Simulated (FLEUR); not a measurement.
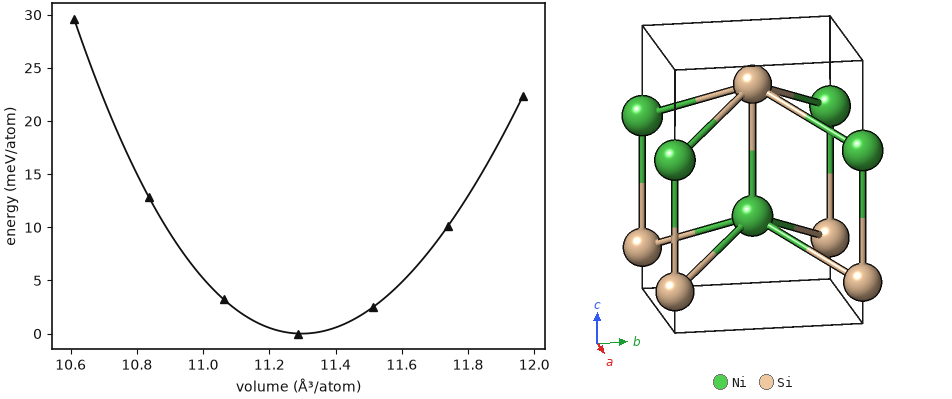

Plotted: energy against volume for SiNi, space group Pmmn (No. 59). The conventional cell is drawn beside the plot.

Cell as given: a = 2.943 Å, b = 3.280 Å, c = 4.677 Å, α = 90.00°, β = 90.00°, γ = 90.00°; 4 atoms.

Calculation (FLEUR MaX-R8.1 (later development tree)): all-electron LAPW DFT, collinear spins; energies at scaled volumes of the given cell, shape and fractions fixed, counted from the fit's minimum, third-order Birch-Murnaghan fit. Level: PBEsol, collinear spin.

- k mesh: 9×8×6
- occupations: Fermi–Dirac
- smearing width: 0.05 eV
- potentials: all electron
- program settings: basis FLAPW, kmax 5.27 1/bohr

**What equilibrium volume and bulk modulus follow from the curve?**

A third-order Birch–Murnaghan fit gives V0 = 11.30 Å³/atom, B0 = 202 GPa and B′ = 4.6.

Note: the atomic fractions, and in a volume scan the shape, are frozen while scaling, which makes layered, chain and framework solids too stiff.
